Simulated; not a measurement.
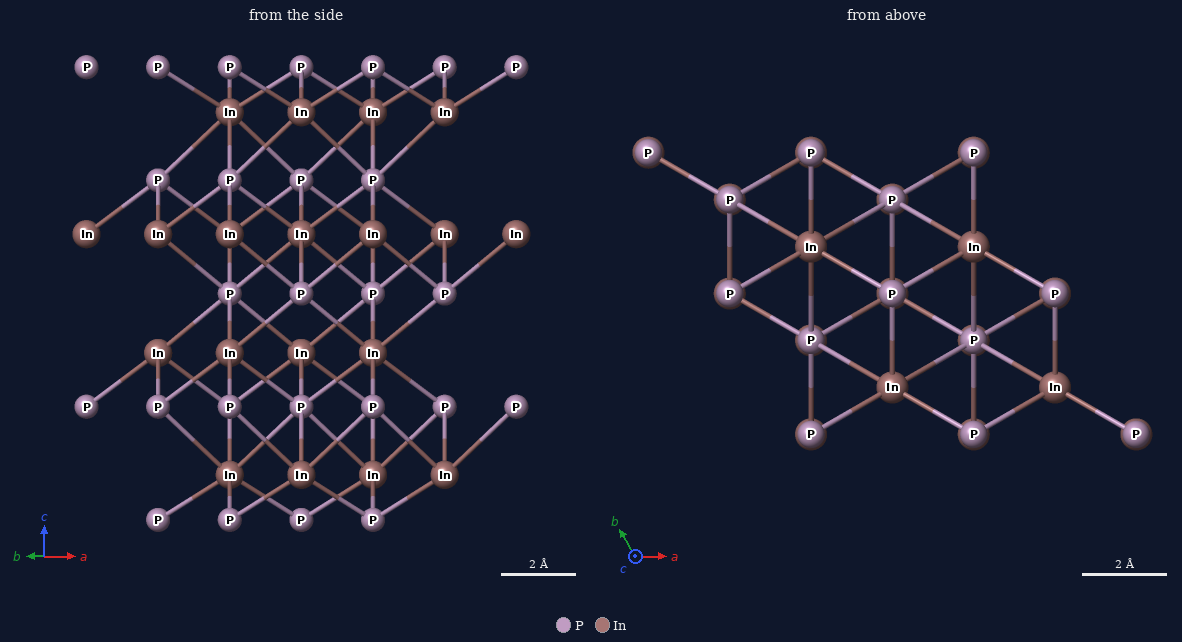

A ball-and-stick picture of a periodic slab, seen from the side and from above. The surface normal points up in side views; the vacuum is left out. 2×2 cells are drawn in the plane, with atoms at the edges repeated.

The cell holds 4 In, 5 P. The slab was cut from bulk InP (Fm-3m).

Which atoms form the outer planes?

The top face ends in P, the bottom face in P. The two faces are alike.

How far does the slab extend along the normal?

About 12 Å from the lowest to the highest atom.

State the number of planes and their content from above.

Nine planes: P / In / P / In / P / In / P / In / P.

Name the surface by its Miller indices.

(1 1 1).

The structure comes from a structure based on an entry of the Crystallography Open Database, from which, or from its relaxed cell, a slab was cut. The atoms were relaxed in a fixed cell with DFT PBE, scalar-relativistic, plane waves, PAW.

Cost: the PBE relaxation behind this (9 atoms in its input) needed 2 min (wall time) on one thread of Intel Xeon Platinum 8375C (Ice Lake), with a peak memory of 0.62 GiB. The host was shared with other jobs. The program was a development build.
